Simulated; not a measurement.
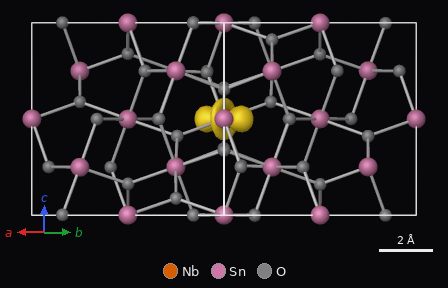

*Nb on a tin site in SnO2 (48-site supercell, relaxed). Spin density (up less down): yellow surfaces at +0.08, none at −0.08 e/Å³, in the supercell (defect at the centre) seen along [110].*

Host space group Pa-3; k mesh 2×2×2, Gaussian smearing of 0.05 eV; spin-polarised. The host cell comes from a database of computed structures, not from a measurement. Periodic copies of the defect are only 9.0 Å apart, so its states may overlap. The defect started at one place with small seeded moments; other sites and spin states weren't tried.

Level of theory: DFT PBE, scalar-relativistic, plane waves, PAW.

Core electrons are frozen (PAW), so the fields are smoothed inside the atomic spheres.

Question: What does the spin density show?

Answer: The supercell carries 0.7 μB, not a whole number, so levels are partly filled under the smearing.
- The unpaired spin is localised: about 70 % of it stands above the even share that like atoms far from the site hold, and about 65 % lies on the seven atoms within 2.1 Å of the site, out of 48. The largest shares are on the Nb atom at the site (50 %).
- Shares are sums over atomic cells sized by the Bader volumes, so neighbours' cells catch the tails of the central atom's orbitals, and their own moments can be near zero or opposite.
- The cell has no gap at its Fermi level, so the moment rests on partly filled levels; PBE's spreading of carriers and the small cell can cause this, and an isolated defect may keep a whole moment.

Run times: 6.6 min (neutral defect) and 14 s (perfect supercell), on 4 threads of Arm Neoverse N1 (shared host).
